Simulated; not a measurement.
# HfS: a failed or faulty run and its cure

System: HfS (P-6m2, 2 atoms in the cell).
Method of the first run: DFT, PBE, plane waves, PAW.

The structure derives from a Materials Project entry. Text and figures count atoms from 1; the logs count them from 0 in places.

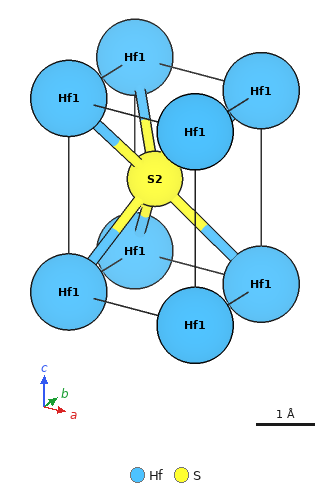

Figure 1. The structure (ball-and-stick view of the cell of the calculation, set on other vectors, seen slightly off an axis; atoms are numbered from 1 in the order of the input).

## The input, the first run
```yaml
crystal:
  lattice:
    - [3.4511814056, 0.0, 0.0]
    - [0.0, 5.8864761634, 0.0]
    - [0.0, 2.9432380817, 1.6992792988]
  atoms:
    - { symbol: Xx, position: [0.0, 0.0, 0.0] }
    - { symbol: S, position: [0.5, 0.3333333333, 0.0] }
basis:
  ecutwfc: 420
kpoints:
  mp_grid: { grid: [10, 6, 20] }
hamiltonian:
  xc: pbe
scf:
  occupations: { method: gaussian, width: 0.1 }
  max_iter: 100
output:
  forces: true
  eigenvalues: true
  stress: true
```

Command:
```bash
dft run input.yaml --threads 1 --pin off --max-ram 2560MiB --backend cpu --events-out ev --progress --plain --runs-dir out
```

Hardware: 1 thread of Intel Xeon (Granite Rapids), 32 GiB of memory available, shared host.

## Output (the first run)
```
Error: YAML parse error: error: line 7 column 17: `Xx` is not an element symbol (H … Og, case-exact)
 --> <input>:7:17
  |
5 |     - [0.0, 2.9432380817, 1.6992792988]
6 |   atoms:
7 |     - { symbol: Xx, position: [0.0, 0.0, 0.0] }
  |                 ^ `Xx` is not an element symbol (H … Og, case-exact)
8 |     - { symbol: S, position: [0.5, 0.3333333333, 0.0] }
9 | basis:
  |
```

> What went wrong, and how is the input to be mended?

The input was spoiled on purpose: an unknown element (`crystal.atoms[0].symbol`). The program refused the input: “YAML parse error: error: line 7 column 17: `Xx` is not an element symbol (H … Og, case-exact) --> <input>:7:17 | 5 | - [0.0, 2.9432380817, 1.6992792988] 6 | atoms: 7 | - { symbol: Xx, position: [0.0, 0.0, 0.0] } | ^ `Xx` is not an element symbol (H … Og, case-exact) 8 | - { symbol: S, position: [0.5, 0.3333333333, …”

A run of the same system that converges differs from this input as follows (lines with − go, lines with + come):
```diff
-    - { symbol: Xx, position: [0.0, 0.0, 0.0] }
+    - { symbol: Hf, position: [0.0, 0.0, 0.0] }
-  max_iter: 100
```

## Output, shortened to warnings, some set-up lines, iterations and results (the second run)
```
Warning: crystal.symmetry: narrowed to the stabiliser of the k-point mesh — unitary ops 12 → 2; excluded 10 operations that carry a point of the 10×6×20 mesh (shift [0, 0, 0]) off the mesh (the run samples exactly the mesh kpoints.mp_grid names, as under crystal.symmetry.detect: false, and its converged state has the mesh's symmetry, not the crystal's; ε∞, the Born charges and the force constants …
Basis set: ecut = 420 eV, 671 PW (Γ), exchange–correlation on 48×80×48 points (8 copies of the dense FFT grid, shifted against one another)
Symmetry: 2 space group operations
k-points: 372 of 1200 (time reversal used)
Initial density: superposition of atomic densities (neutral atoms: chi_scale 0, normalization atom), corrected by the library's trained network
[...]
SCF iter   1: F=—  HF=-16626.417101 eV  |F-HF|=—  |Δ(HF+E_count)|=         —  Δρ=5.46e-3  dr2=1.24e-2  ethr=1.77e-3  ⟨swp⟩=5.0  Hψ=32099  notcnv=0
SCF iter   2: F=—  HF=-16626.415212 eV  |F-HF|=—  |Δ(HF+E_count)|=   1.89e-3  Δρ=3.40e-3  dr2=5.25e-3  ethr=3.87e-5  ⟨swp⟩=1.1  Hψ=10457  notcnv=0
SCF iter   3: F=—  HF=-16626.414803 eV  |F-HF|=—  |Δ(HF+E_count)|=   4.09e-4  Δρ=1.56e-3  dr2=1.37e-3  ethr=1.64e-5  ⟨swp⟩=2.0  Hψ=12871  notcnv=0
SCF iter   4: F=—  HF=-16626.414037 eV  |F-HF|=—  |Δ(HF+E_count)|=   7.65e-4  Δρ=2.75e-4  dr2=1.19e-5  ethr=4.28e-6  ⟨swp⟩=2.0  Hψ=13270  notcnv=0
SCF iter   5: F=—  HF=-16626.414089 eV  |F-HF|=—  |Δ(HF+E_count)|=   5.17e-5  Δρ=4.23e-5  dr2=7.22e-7  ethr=3.71e-8  ⟨swp⟩=2.0  Hψ=13397  notcnv=0
SCF iter   6: F=—  HF=-16626.414089 eV  |F-HF|=—  |Δ(HF+E_count)|=   1.81e-7  Δρ=3.20e-5  dr2=4.98e-7  ethr=3.13e-10  ⟨swp⟩=6.1  Hψ=37219  notcnv=0
SCF iter   7: F=-16626.414088 eV  HF=-16626.414089 eV  |F-HF|=1.91e-8  |Δ(HF+E_count)|=   1.92e-7  Δρ=6.54e-6  dr2=1.39e-8  ethr=3.13e-10  ⟨swp⟩=3.0  Hψ=32137  notcnv=0
SCF 1 converged in 7 iterations: F = -16626.414088 eV  dr2 = 1.39e-8
SCF converged after 7 iterations
Free energy (F): -16626.414088 eV
Harris-Foulkes:  -16626.414089 eV  (|F-HF|=1.91e-8)
Internal energy: -16626.413359 eV  (E = F + TS)
E sigma→0 (E₀):  -16626.413724 eV
Entropy (-TS):   -0.000730 eV (-0.365 meV/atom)
Fermi energy:    18.428200 eV
--- Per-component energies (eV) ---
  E_band       = 30.799421
  E_kinetic    = 533.545309
  E_local      = -5702.840837  (includes V_loc(G=0)·N_el)
  E_nonlocal   = -1216.740121
  E_hartree    = 2676.149526
  E_xc         = -398.649727
  E_vxc        = -355.970786  (∫ρ·V_xc dr)
  E_paw        = -7526.966930  (= ΣΔE_a)
  E_vpaw       = 1420.508692  (= ΣTr[D̂ρ^β])
  E_aug_tail   = 0.000000  (compensation charges beyond the density's cutoff)
  E_ewald      = -4990.910579
  E_smearing   = -0.000730  (= −TS)
  E_closure    = 0.000000  (closes the sum)
  Σ components = -16626.414088   (vs F -16626.414088, Δ=0.00e0)
--- Forces (eV/Å), atoms counted from 1 ---
  atom   1  Hf     0.00000000     0.00119997    -0.00039343
  atom   2  S      0.00000000    -0.00120035     0.00039321
  max |Σ_I F_I| component: 3.81e-7 eV/Å
--- Stress (GPa, compression-positive) ---
       -0.043802       0.000000       0.000000
        0.000000      -0.017508      -0.004014
        0.000000      -0.004014      -0.002175
  P = ⅓ Tr σ = -0.0212 GPa (-0.212 kbar)
```

## The two runs side by side

| quantity | the first run | the second run |
| --- | --- | --- |
| outcome | refused | converged |
| free energy per atom (eV) | – | −8313.2070 |
| gap on the mesh (eV) | – | 0.00 |
| pressure (GPa) | – | −0.02 |
| volume per atom (Å³) | – | 17.26 |
| largest force (eV/Å) | – | 0.001 |
| SCF iterations | – | 7 |
| irreducible k-points | – | 372 |
| plane waves at Γ | – | 671 |

Notes on the second run: Warnings of the run: the k-point mesh lowers the symmetry that the run can use. Spin–orbit coupling is left out, which matters for Hf.
